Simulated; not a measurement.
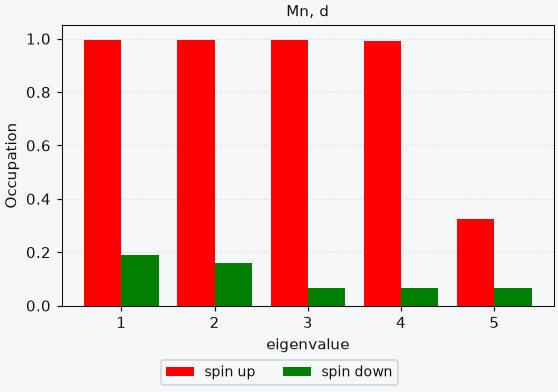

Eigenvalues of the local occupation matrix of the d shell (Löwdin-orthogonalised atomic projectors).

The input:

```
crystal:
  lattice:
    - [0.0, 4.53915596, 4.53915596]
    - [4.53915596, 0.0, 4.53915596]
    - [4.53915596, 4.53915596, 0.0]
  atoms:
    - { symbol: Mn, position: [0.0, 0.0, 0.0], spin: 4.5 }
    - { symbol: K, position: [0.5, 0.5, 0.5] }
    - { symbol: Cs, position: [0.25, 0.25, 0.25] }
    - { symbol: Cs, position: [0.75, 0.75, 0.75] }
    - { symbol: F, position: [0.213, 0.213, 0.787] }
    - { symbol: F, position: [0.787, 0.787, 0.213] }
    - { symbol: F, position: [0.787, 0.213, 0.213] }
    - { symbol: F, position: [0.213, 0.787, 0.787] }
    - { symbol: F, position: [0.213, 0.787, 0.213] }
    - { symbol: F, position: [0.787, 0.213, 0.787] }
  symmetry: { detect: false, time_reversal: true }
kpoints:
  mp_grid: { grid: [4, 4, 4], shift: [0.0, 0.0, 0.0] }
  band_path:
    path:
      - [0.375, 0.375, 0.75]
      - [0.0, 0.0, 0.0]
      - [0.5, 0.5, 0.5]
      - [0.5, 0.25, 0.75]
      - [0.5, 0.0, 0.5]
    npoints: 13
magnetization:
  spin_polarized: true
scf:
  occupations: { method: fermi_dirac, width: 0.012 }
  lower_state_search: "off"
  max_iter: 200
hamiltonian:
  pseudopotentials: { kind: paw }
  xc: r2scan
  hubbard:
    projectors: all-electron-ortho-atomic
    sites: [{ species: Mn, l: d, u_eff: 2.09 }]
basis:
  ecutwfc: 500
  fft_grid_basis: typed
output:
  forces: true
  stress: true
  eigenvalues: true
  bader: true
  populations: true
  elf: true
  write_potential: true
  volumetric_format: npy
  dos:
    e_range: [-12, 8]
    de: 0.05
    projected: { site_lists: { Cs: [Cs], F: [F], K: [K], Mn: [Mn] } }
checkpoint:
  read: saved_state
```

What configuration do these occupations show?

Counting eigenvalues over 0.6 as filled, Mn has 4 filled d states (d⁴), 4 up and 0 down, high spin; the eigenvalues sum to 4.8. The small eigenvalues come from mixing with neighbours' orbitals.

The atoms aren't at rest in this cell (largest force 0.9 eV/Å), so the relaxed material can differ.

Cost: the run behind this (10 atoms in its input) needed 3.7 min on 2 threads (processor not recorded). The program was a development build.
